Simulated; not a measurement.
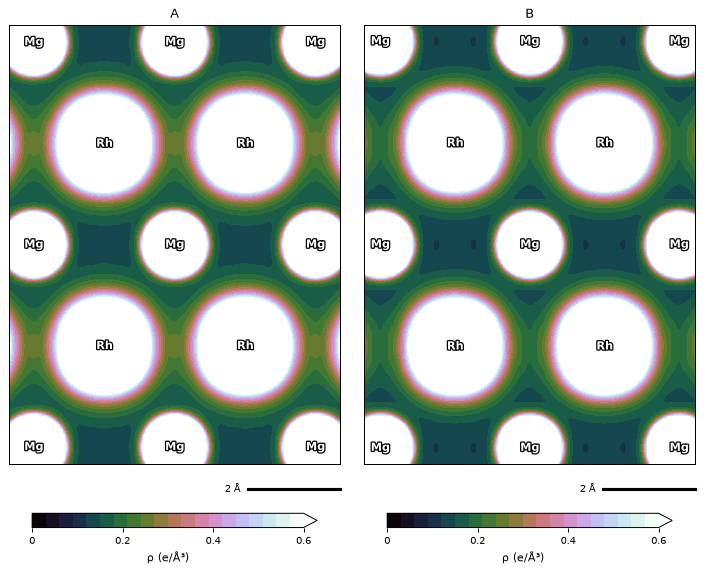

MgRh. The valence pseudo-density of two cells that differ in size and shape, on the (101) plane of each (indices in the axes of the calculation cell), at one length scale and on one colour scale: B has 15.5 Å³ an atom and A 14.6.

The calculation used DFT r2SCAN, scalar-relativistic, plane waves, PAW.

The density is the valence pseudo-density of a PAW calculation; it isn't the true density close to the nuclei.

Q: What changes from the larger cell to the smaller?

A: From the larger cell to the smaller, Mg–Rh goes from 2.73 to 2.66 Å, and the density at its midpoint from 0.24 to 0.26 e/Å³; the pressure goes from −5 to 1.9 GPa.

Timing: of two timed runs behind this (r2SCAN cell relaxation), the shorter took 1.8 min of wall time and the longer 2.4 min, on one thread of Arm Neoverse V1. Shared hosts; development build.
